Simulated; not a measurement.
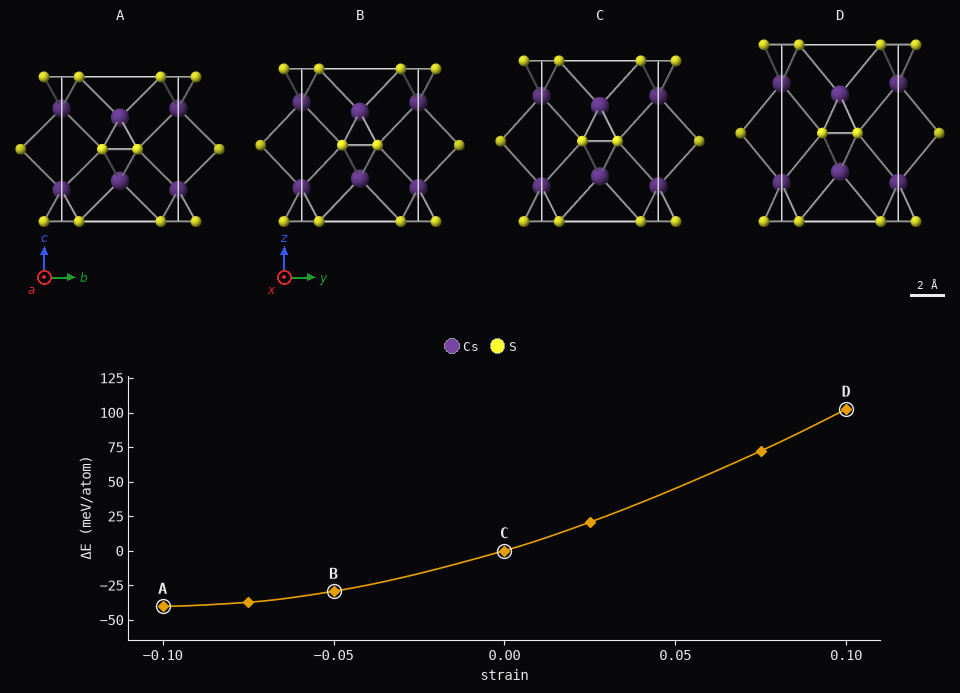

A scan of solid CsS (Immm): the cell is strained along z alone, with the atoms kept at their fractional coordinates. x, y and z are the Cartesian axes of the input. The lettered frames are marked on the plot. A ball-and-stick model of the conventional cell (2 times the calculation's cell), seen along the a axis. Lengths and directions refer to the drawn axes.

All numbers below come from DFT LDA, scalar-relativistic, plane waves, PAW. Settings: plane-wave cutoff 420 eV; k-point mesh 6 × 6 × 6; occupations gaussian; smearing width 0.05 eV; no spin polarisation. Energies (free energies at the smearing named) are counted from the cell as listed in its source, which wasn't relaxed.

Read off the main features of the energy profile.

Answer. The lowest computed point lies at the strain −0.10 (−40.2 meV/atom). The energy is still falling at the end of the range, so the minimum along this coordinate lies there or beyond. The unrelaxed reference is under a pressure of −1.8 GPa, which tilts the curve. The distortion keeps the space group Immm. At the strain −0.10 the cell of the drawing goes c 9.615 → 8.654 Å.

The computed points:

```csv
strain,ΔE (meV/atom)
−0.100,−40.2
−0.075,−37.3
−0.050,−29.4
0.000,0.0
0.025,20.6
0.075,72.1
0.100,102.5
```

Run times: 7 of the runs behind this (LDA single point; inputs of 4 atoms) needed 5.3 to 6.9 s of wall time each (median 6.4 s), on one thread (processor not recorded). The program was a development build.
